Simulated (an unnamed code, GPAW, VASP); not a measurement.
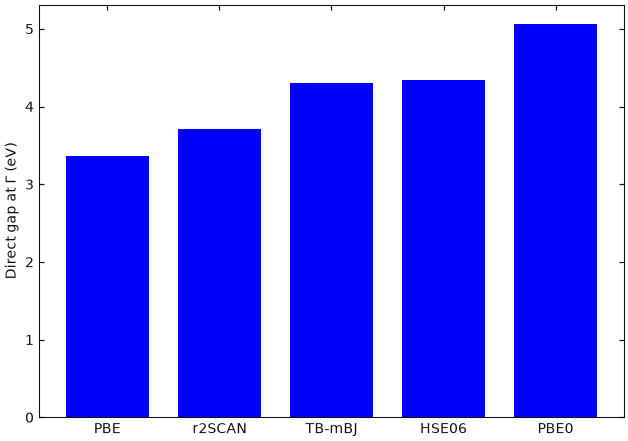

Direct gap at Γ, by several methods on one cell of SiS$_{2}$, space group I-42d (No. 122), 6 atoms in the primitive cell; a = 5.559 Å, c = 8.674 Å (tetragonal axes). All runs are without spin-orbit coupling and carry no moments. The smallest gap is indirect or lies off these points.

**How do the methods rank at Γ?**

From low to high: PBE 3.36, r2SCAN 3.71, TB-mBJ 4.30, HSE06 4.34, PBE0 5.06 eV. Too close to rank are TB-mBJ against HSE06 (different programs, potentials and cutoffs).

| method | program | Γ (eV) |
| --- | --- | --- |
| PBE | VASP | 3.36 |
| r2SCAN | unnamed-code LAPW | 3.71 |
| TB-mBJ | GPAW | 4.30 |
| HSE06 | unnamed code | 4.34 |
| PBE0 | unnamed code | 5.06 |

Settings. PBE: VASP PAW PBE potentials, release 64 (S, Si), 7×7×7 k mesh, 520 eV cutoff, Fermi-Dirac smearing of 0.05 eV (VASP 6.6.1). r2SCAN: all-electron LAPW, 7×7×7 k mesh, Fermi-Dirac smearing of 0.05 eV (unnamed code). TB-mBJ: GPAW PAW data sets for LDA (gpaw-data 1.2.1), 6×6×6 k mesh, 600 eV cutoff, Fermi-Dirac smearing of 0.05 eV (GPAW). HSE06: unnamed-code PAW, 6×6×6 k mesh, 420 eV cutoff, Fermi-Dirac smearing of 0.05 eV (unnamed code). PBE0: unnamed-code PAW, 6×6×6 k mesh, 420 eV cutoff, Fermi-Dirac smearing of 0.05 eV (unnamed code).

These are five of the 7 methods that were run on this cell. The runs come from different programs and meshes, which adds differences of its own. The cell comes from a database of computed structures, and whether it is the stable form of this composition wasn't checked. TB-mBJ, HSE06 and PBE0: the PAW data sets were made with another functional. LDA, GGA and most meta-GGA functionals understate gaps. TB-mBJ: this is a model potential built to give gaps, with no total energy. Over all k points computed the smallest gap is 3.26 eV in PBE (mesh alone), 3.55 eV in r2SCAN, 4.07 eV in TB-mBJ (mesh alone), 4.21 eV in HSE06 and 4.94 eV in PBE0, and a mesh with an odd division can miss a smaller one.

Wall time of the runs with 6 atoms in the input: r2SCAN band structure in the unnamed code, 54 s on 4 threads; HSE06 band structure in the unnamed code, 2.7 min on one NVIDIA H100 GPU, with 2 threads; PBE0 band structure in the unnamed code, 3.1 min on one NVIDIA H100 GPU, with 2 threads. They ran on various AMD EPYC and Intel Xeon processors, plus one NVIDIA H100 GPU for 2 of the runs. Each time covers all that its run computed. The hosts were shared with other jobs. The unnamed code was a development build.
